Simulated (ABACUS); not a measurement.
## Electronic-structure run, with input and output: Au (part 2 of 2)

Continued. System: Au (Fm-3m, 1 atom in the cell). Method: Kohn-Sham DFT of a periodic cell, LDA, PseudoDojo NC SR 0.4.1 LDA standard, no spin polarisation (ABACUS 3.10.1); cutoff 1360.57 eV, 10×10×10 k-mesh, fermi-dirac of 0.05 eV. The structure derives from an entry of the Crystallography Open Database.

Geometry of the input (Å; fractional positions):
```
2.8779  0.0000  0.0000
1.4390  2.4924  0.0000
1.4390  0.8308  2.3498
Au 0.0000  0.0000  0.0000
```

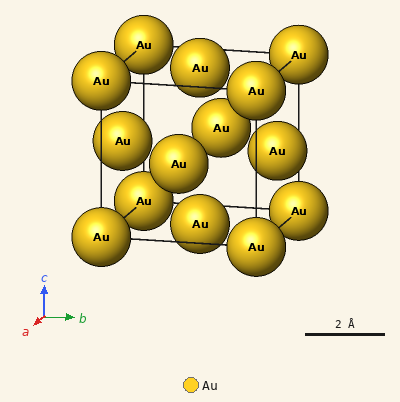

Fig. 1: The structure (spheres-only view of the cell 4 times as large as that of the calculation, set on its symmetry axes, seen slightly off an axis).

What the program printed, continued:
```
----------------------------------------------------------
 E_KohnSham     -295.0602547074      -4014.5007173518
 E_Harris       -298.1091009866      -4055.9823990757
 E_Fermi        1.5625317586         21.2593352228
----------------------------------------------------------

 LCAO ALGORITHM --------------- ION=   1  ELEC=   2--------------------------------

 Density error is 0.0195191537302
----------------------------------------------------------
     Energy           Rydberg                 eV
----------------------------------------------------------
 E_KohnSham     -295.0797195553      -4014.7655501945
 E_Harris       -293.6534871108      -3995.3606622768
 E_Fermi        1.4948593173         20.3386044232
----------------------------------------------------------

 LCAO ALGORITHM --------------- ION=   1  ELEC=   3--------------------------------

 Density error is 0.00361780456861
----------------------------------------------------------
     Energy           Rydberg                 eV
----------------------------------------------------------
 E_KohnSham     -295.0829614235      -4014.8096580736
 E_Harris       -295.1146874178      -4015.2413123710
 E_Fermi        1.5142221395         20.6020491356
----------------------------------------------------------

 LCAO ALGORITHM --------------- ION=   1  ELEC=   4--------------------------------

 Density error is 0.000130724715907
----------------------------------------------------------
     Energy           Rydberg                 eV
----------------------------------------------------------
 E_KohnSham     -295.0829649405      -4014.8097059247
 E_Harris       -295.0846812851      -4014.8330579912
 E_Fermi        1.5132004738         20.5881486596
----------------------------------------------------------

 LCAO ALGORITHM --------------- ION=   1  ELEC=   5--------------------------------

 Density error is 3.8175290329e-05
----------------------------------------------------------
     Energy           Rydberg                 eV
----------------------------------------------------------
 E_KohnSham     -295.0829649395      -4014.8097059108
 E_Harris       -295.0809458886      -4014.7822353147
 E_Fermi        1.5131264115         20.5871409902
----------------------------------------------------------

 LCAO ALGORITHM --------------- ION=   1  ELEC=   6--------------------------------

 Density error is 5.77685186354e-07
----------------------------------------------------------
     Energy           Rydberg                 eV
----------------------------------------------------------
 E_KohnSham     -295.0829649448      -4014.8097059829
 E_Harris       -295.0829563508      -4014.8095890567
 E_Fermi        1.5131576769         20.5875663781
----------------------------------------------------------

 LCAO ALGORITHM --------------- ION=   1  ELEC=   7--------------------------------

 Density error is 1.82853977022e-08
----------------------------------------------------------
     Energy           Rydberg                 eV
----------------------------------------------------------
 E_KohnSham     -295.0829649448      -4014.8097059839
 E_KS(sigma->0) -295.0827968510      -4014.8074189502
 E_Harris       -295.0829644985      -4014.8096999112
 E_band         -15.3502780284       -208.8512470707
 E_one_elec     -81.1936903960       -1104.6968310341
 E_Hartree      51.5860760624        701.8645719100
 E_xc           -50.2760383273       -684.0405941178
 E_Ewald        -215.1989760962      -2927.9322786745
 E_entropy(-TS) -0.0003361876        -0.0045740675
 E_descf        0.0000000000         0.0000000000
 E_exx          0.0000000000         0.0000000000
 E_Fermi        1.5131577973         20.5875680163
----------------------------------------------------------

 charge density convergence is achieved
 final etot is -4014.809706 eV
 EFERMI = 20.587568016 eV

 STATE ENERGY(eV) AND OCCUPATIONS    NSPIN == 1
 1/47 kpoint (Cartesian) = 0.0000 0.0000 0.0000 (481 pws)
       1       -85.1412     0.00200000
       2       -36.2724     0.00200000
       3       -36.2724     0.00200000
       4       -36.2724     0.00200000
       5        10.5396     0.00200000
       6        15.8771     0.00200000
       7        15.8771     0.00200000
       8        15.8771     0.00200000
       9        17.4550     0.00200000
      10        17.4550     0.00200000
      11        35.3074        0.00000
      12        39.3727        0.00000
      13        39.3727        0.00000
      14        39.3727        0.00000
      15        50.6051        0.00000
      16        50.6051        0.00000
      17        50.6051        0.00000
      18        50.9849        0.00000
      19        50.9849        0.00000
      20        50.9849        0.00000

 2/47 kpoint (Cartesian) = 0.034747 0.020061 0.014186 (480 pws)
       1       -85.1400      0.0160000
       2       -36.2945      0.0160000
       3       -36.2758      0.0160000
       4       -36.2758      0.0160000
       5        10.8893      0.0160000
       6        15.7668      0.0160000
       7        15.9923      0.0160000
       8        15.9923      0.0160000
       9        17.4052      0.0160000
      10        17.4052      0.0160000
      11        35.6959        0.00000
      12        37.7098        0.00000
      13        39.8262        0.00000
      14        39.8262        0.00000
      15        46.5258        0.00000
      16        48.0345        0.00000
      17        48.0345        0.00000
      18        52.5038        0.00000
      19        52.5038        0.00000
      20        53.0980        0.00000

 3/47 kpoint (Cartesian) = 0.069495 0.040123 0.028371 (480 pws)
       1       -85.1369      0.0160000
       2       -36.3520      0.0160000
       3       -36.2845      0.0160000
       4       -36.2845      0.0160000
       5        11.8260      0.0160000
       6        15.6213      0.0160000
       7        16.1704      0.0160000
       8        16.1704      0.0160000
       9        17.4419      0.0160000
      10        17.4419      0.0160000
      11        33.8791        0.00000
      12        36.6959        0.00000
      13        40.8242        0.00000
      14        40.8242        0.00000
      15        43.7216        0.00000
      16        45.0836        0.00000
      17        45.0836        0.00000
      18        53.3555        0.00000
      19        53.3555        0.00000
      20        55.1152        0.00000

 4/47 kpoint (Cartesian) = 0.10424 0.060184 0.042557 (474 pws)
       1       -85.1331      0.0160000
       2       -36.4226      0.0160000
       3       -36.2953      0.0160000
       4       -36.2953      0.0160000
       5        12.8107      0.0160000
       6        16.0993      0.0160000
       7        16.0993      0.0160000
       8        16.1069      0.0160000
       9        17.8735      0.0160000
      10        17.8735      0.0160000
      11        29.8764    3.32675e-83
      12        36.1687        0.00000
      13        40.1899        0.00000
      14        40.1899        0.00000
      15        44.7740        0.00000
      16        44.7740        0.00000
      17        44.7938        0.00000
      18        53.6002        0.00000
      19        53.6002        0.00000
      20        55.8560        0.00000

 5/47 kpoint (Cartesian) = 0.13899 0.080245 0.056742 (473 pws)
       1       -85.1300      0.0160000
       2       -36.4792      0.0160000
       3       -36.3039      0.0160000
       4       -36.3039      0.0160000
       5        13.1430      0.0160000
       6        15.9226      0.0160000
       7        15.9226      0.0160000
       8        17.8994      0.0160000
       9        18.4329      0.0160000
      10        18.4329      0.0160000
      11        25.9882    1.97194e-49
      12        35.3496        0.00000
      13        38.4446        0.00000
      14        38.4446        0.00000
      15        46.5573        0.00000
      16        46.5573        0.00000
      17        47.5356        0.00000
      18        53.3331        0.00000
      19        53.3331        0.00000
      20        55.7263        0.00000

 6/47 kpoint (Cartesian) = 0.17374 0.10031 0.070928 (471 pws)
       1       -85.1288     0.00800000
       2       -36.5008     0.00800000
       3       -36.3073     0.00800000
       4       -36.3073     0.00800000
       5        13.1630     0.00800000
       6        15.8453     0.00800000
       7        15.8453     0.00800000
       8        18.6822     0.00800000
       9        18.6822     0.00800000
      10        19.5555     0.00800000
      11        23.6865    9.68154e-30
      12        35.0608        0.00000
      13        37.7365        0.00000
      14        37.7365        0.00000
      15        47.5159        0.00000
      16        47.5159        0.00000
      17        47.9151        0.00000
      18        53.0411        0.00000
      19        53.0411        0.00000
      20        55.7434        0.00000

[... levels at 41 further k points ...]

 correction force for each atom along direction 1 is 3.14989e-14
 correction force for each atom along direction 2 is 2.24568e-14
 correction force for each atom along direction 3 is -6.04991e-14
------------------------------------------------------------------------------------------
 TOTAL-FORCE (eV/Angstrom)
------------------------------------------------------------------------------------------
                       Au1         0.0000000000         0.0000000000         0.0000000000
------------------------------------------------------------------------------------------

----------------------------------------------------------------
 TOTAL-STRESS (KBAR)
----------------------------------------------------------------
       -16.6881512791         0.0000000000         0.0000000000
         0.0000000000       -16.6881512788         0.0000000002
         0.0000000000         0.0000000002       -16.6881512786
----------------------------------------------------------------
 TOTAL-PRESSURE: -16.688151 KBAR

 --------------------------------------------
 !FINAL_ETOT_IS -4014.8097059839374197 eV
 --------------------------------------------
```

Standard output:
```
ABACUS v3.10.1

               Atomic-orbital Based Ab-initio Computation at UStc

 dft_functional readin is: pz
 dft_functional in pseudopot file is: SLAPWNOGXNOGC
 Please make sure this is what you need

%%%%%%%%%%%%%%%%%%%%%%%%%%%%%%%%%%%%%%%%%%%%%%%%%%%%%%%%%%%%%%%%%%%%%%%%%%%%%%%%%%%%%%%%%%%%%%%%%%%%%%%%%
 Warning: the number of valence electrons in pseudopotential > 11 for Au: [Xe] 4f14 5d10 6s1
 Pseudopotentials with additional electrons can yield (more) accurate outcomes, but may be less efficient.
 If you're confident that your chosen pseudopotential is appropriate, you can safely ignore this warning.
%%%%%%%%%%%%%%%%%%%%%%%%%%%%%%%%%%%%%%%%%%%%%%%%%%%%%%%%%%%%%%%%%%%%%%%%%%%%%%%%%%%%%%%%%%%%%%%%%%%%%%%%%

 UNIFORM GRID DIM        : 36 * 36 * 36
 UNIFORM GRID DIM(BIG)   : 12 * 12 * 12
 ---------------------------------------------------------
 Self-consistent calculations for electrons
 ---------------------------------------------------------
 SPIN    KPOINTS         PROCESSORS  THREADS     NBASE
 1       47              4           4           26
 ---------------------------------------------------------
 Use Systematically Improvable Atomic bases
 ---------------------------------------------------------
 ELEMENT ORBITALS        NBASE       NATOM       XC
 Au      3s2p2d1f-7au    26          1
 ---------------------------------------------------------
 Initial plane wave basis and FFT box
 ---------------------------------------------------------
 -------------------------------------------
 SELF-CONSISTENT :
 -------------------------------------------
 START CHARGE      : atomic
 ITER       ETOT/eV          EDIFF/eV         DRHO
 GE1     -4.01450072e+03   0.00000000e+00   4.9220e-02
 GE2     -4.01476555e+03  -2.64832843e-01   1.9519e-02
 GE3     -4.01480966e+03  -4.41078791e-02   3.6178e-03
 GE4     -4.01480971e+03  -4.78511159e-05   1.3072e-04
 GE5     -4.01480971e+03   1.38746954e-08   3.8175e-05
 GE6     -4.01480971e+03  -7.20656627e-08   5.7769e-07
 GE7     -4.01480971e+03  -1.04021545e-09   1.8285e-08
----------------------------------------------------------------
 TOTAL-STRESS (KBAR)
----------------------------------------------------------------
       -16.6881512791         0.0000000000         0.0000000000
         0.0000000000       -16.6881512788         0.0000000002
         0.0000000000         0.0000000002       -16.6881512786
----------------------------------------------------------------
 TOTAL-PRESSURE: -16.688151 KBAR
```

File mulliken.txt:
```
 0
CALCULATE THE MULLIkEN ANALYSIS FOR EACH ATOM
 Total charge:	19
Decomposed Mulliken populations
0                             Zeta of Au              Spin 1
s                                      0              2.0001
s                                      1              0.8634
s                                      2             -0.0399
SUM OVER M+Zeta                                       2.8236

pz                                     0              2.0001
px                                     0              2.0010
py                                     0              2.0000
SUM OVER M                                            6.0011
pz                                     1              0.0887
px                                     1              0.3868
py                                     1              0.1253
SUM OVER M                                            0.6008
SUM OVER M+Zeta                                       6.6019

dz^2                                   0              1.8726
dxz                                    0              1.9057
dyz                                    0              1.9260
dx^2-y^2                               0              1.8603
dxy                                    0              1.8636
SUM OVER M                                            9.4283
dz^2                                   1              0.0159
dxz                                    1              0.0067
dyz                                    1              0.0048
dx^2-y^2                               1              0.0289
dxy                                    1              0.0083
SUM OVER M                                            0.0646
SUM OVER M+Zeta                                       9.4930

fz^3                                   0              0.0104
fxz^2                                  0              0.0144
fyz^2                                  0              0.0149
fzx^2-zy^2                             0              0.0069
fxyz                                   0              0.0157
fx^3-3*xy^2                            0              0.0108
f3yx^2-y^3                             0              0.0085
SUM OVER M                                            0.0816
SUM OVER M+Zeta                                       0.0816

SUM OVER M+Zeta+L                                    19.0000

Total Charge on atom:                 Au             19.0000
```

Hardware used: 4 MPI ranks of Intel Xeon 6975P-C (Granite Rapids). The host was shared with other jobs.
